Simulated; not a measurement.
Consider Ti14Ge (cell with a defect).

Input file:

```
crystal:
  lattice:
    - [6.511011052, 0.0, 0.0]
    - [0.0, 6.511011052, 0.0]
    - [0.0, 0.0, 6.511011052]
  atoms:
    - { symbol: Ge, position: [0.25, 0.25, 0.25] }
    - { symbol: Ti, position: [0.5, 0.0, 0.0] }
    - { symbol: Ti, position: [0.0, 0.5, 0.0] }
    - { symbol: Ti, position: [0.0, 0.0, 0.5] }
    - { symbol: Ti, position: [0.5, 0.5, 0.0] }
    - { symbol: Ti, position: [0.5, 0.0, 0.5] }
    - { symbol: Ti, position: [0.75, 0.25, 0.25] }
    - { symbol: Ti, position: [0.0, 0.5, 0.5] }
    - { symbol: Ti, position: [0.25, 0.75, 0.25] }
    - { symbol: Ti, position: [0.25, 0.25, 0.75] }
    - { symbol: Ti, position: [0.5, 0.5, 0.5] }
    - { symbol: Ti, position: [0.75, 0.75, 0.25] }
    - { symbol: Ti, position: [0.75, 0.25, 0.75] }
    - { symbol: Ti, position: [0.25, 0.75, 0.75] }
    - { symbol: Ti, position: [0.75, 0.75, 0.75] }
basis:
  ecutwfc: 420
  xc_grid: 2
kpoints:
  mp_grid: { grid: [4, 4, 4], shift: [0.5, 0.5, 0.5] }
hamiltonian:
  xc: pbe
scf:
  occupations: { method: gaussian, width: 0.1 }
output:
  forces: true
  stress: false
  eigenvalues: true
  write_density: true
  write_potential: true
  elf: true
  volumetric_format: npy
relax:
  adjacent_minimum: "off"
  f_tol: 0.02
  max_steps: 60
```

Command:

```sh
dft run input.yaml --threads 4 --pin off --max-ram 10240MiB --backend cpu --events-out ev --progress --plain --runs-dir out
```

The fields are those of the run's last geometry, not of the input's.

Computed without spin polarisation.

All numbers below come from DFT PBE, scalar-relativistic, plane waves, PAW.

> What can the converged valence pseudo-density and electron localisation function tell about the bonding?

Ti–Ti (2.67 Å): the density is about 0.22 e/Å³ at the midpoint; the ELF is about 0.15 at the midpoint (no localised pair shows between them).
Ti–Ge (2.75 Å): the density is about 0.25 e/Å³ at the midpoint; the ELF is about 0.40 at the midpoint.
Ti–Ti (2.76 Å): the density is about 0.2 e/Å³ at the midpoint; the ELF is about 0.15 at the midpoint: no localised pair shows between them.
Ti–Ti (2.82 Å): the density is about 0.22 e/Å³ at the midpoint; the ELF is about 0.25 at the midpoint (no localised pair shows between them).
The ELF has a maximum of about 0.75 in the space between the atoms, 1.8 Å from four Ti atoms, on no atom or two-centre bond.

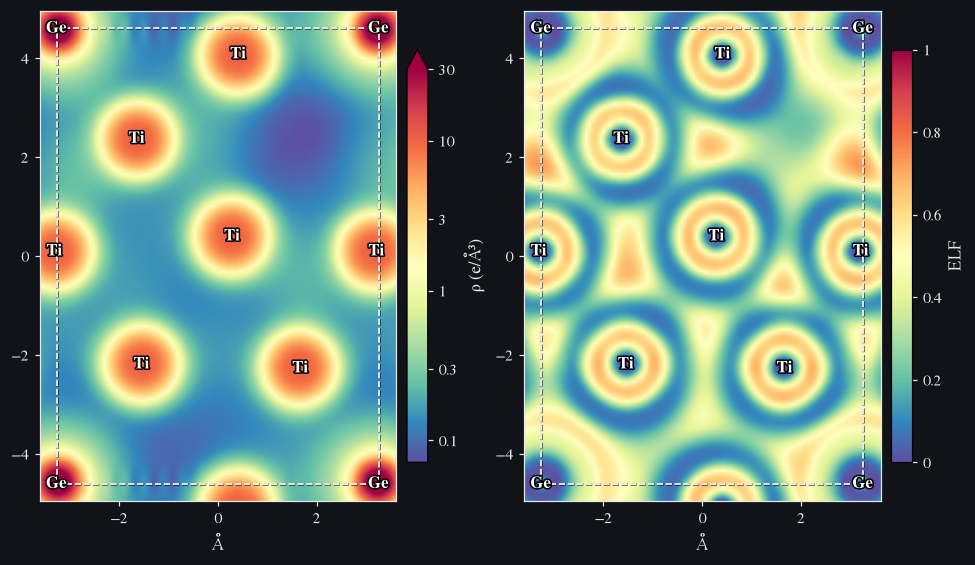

Computed valence pseudo-density and electron localisation function on the (011̄) plane of the calculation cell, in this order. 

Core electrons are frozen (PAW), and the valence fields are smoothed inside the atomic spheres.

Time and hardware: a run of the PBE relaxation behind this (15 atoms in its input) took 59 s of wall time on 4 threads of Intel Xeon Platinum 8488C (Sapphire Rapids), with a peak memory of 1 GiB. The host was shared, so the time is rough. The program was a development build.
